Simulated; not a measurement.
System: Al (slab).

Input

```
crystal:
  lattice:
    - [4.040622237, 0.0, 0.0]
    - [-2.0203111185, 4.5175529967, 0.0]
    - [0.0, 0.0, 25.8421271921]
  atoms:
    - { symbol: Al, position: [0.7, 0.4, 0.2902237863] }
    - { symbol: Al, position: [0.4, 0.8, 0.3251864886] }
    - { symbol: Al, position: [0.1, 0.2, 0.3601491909] }
    - { symbol: Al, position: [0.8, 0.6, 0.3951118932] }
    - { symbol: Al, position: [0.5, 0.0, 0.4300745954] }
    - { symbol: Al, position: [0.2, 0.4, 0.4650372977] }
    - { symbol: Al, position: [0.9, 0.8, 0.5] }
    - { symbol: Al, position: [0.6, 0.2, 0.5349627023] }
    - { symbol: Al, position: [0.3, 0.6, 0.5699254046] }
    - { symbol: Al, position: [0.0, 0.0, 0.6048881068] }
    - { symbol: Al, position: [0.7, 0.4, 0.6398508091] }
    - { symbol: Al, position: [0.4, 0.8, 0.6748135114] }
    - { symbol: Al, position: [0.1, 0.2, 0.7097762137] }
basis:
  ecutwfc: 420
kpoints:
  mp_grid: { grid: [9, 8, 1] }
hamiltonian:
  xc: pbe
scf:
  occupations: { method: gaussian, width: 0.1 }
output:
  forces: true
  stress: true
  eigenvalues: true
  write_density: true
  write_potential: true
  elf: true
  volumetric_format: npy
efield:
  axis: 3
  dipole_correction: true
  ramp_width: 0.04
```

Run with:

```sh
dft run input.yaml --threads 1 --pin off --max-ram 2560MiB --backend cpu --events-out ev --progress --plain --runs-dir out
```

Not relaxed (largest force component 0.3 eV/Å); computed without spin polarisation.

All numbers below come from an electronic-structure code, DFT PBE, scalar-relativistic, plane waves, PAW.

What will maps of the valence pseudo-density and electron localisation function show?

Al–Al (2.86 Å): ρ is about 0.2 e/Å³ halfway; the ELF peaks at about 0.65 between the atoms.

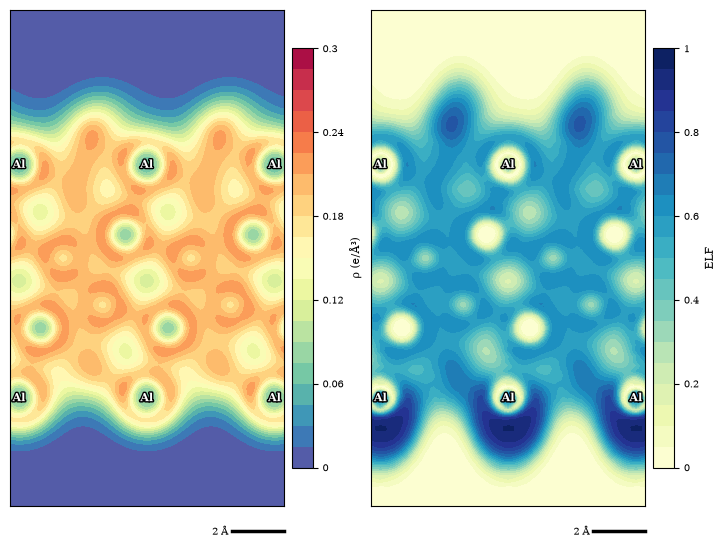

Computed valence pseudo-density and electron localisation function on the (100) plane of the calculation cell, a cut from vacuum to vacuum, in this order. Atoms just off the plane (Al, 0.4 Å away) can leave unmarked features too.

The density is the valence pseudo-density of a PAW calculation; it isn't the true density close to the nuclei.

The PBE single point behind this (13 atoms in its input) took 74 s of wall time on one thread of AMD EPYC 7R43 (Zen 3), with a peak memory of 0.8 GiB. The host was shared with other jobs. The program was a development build.
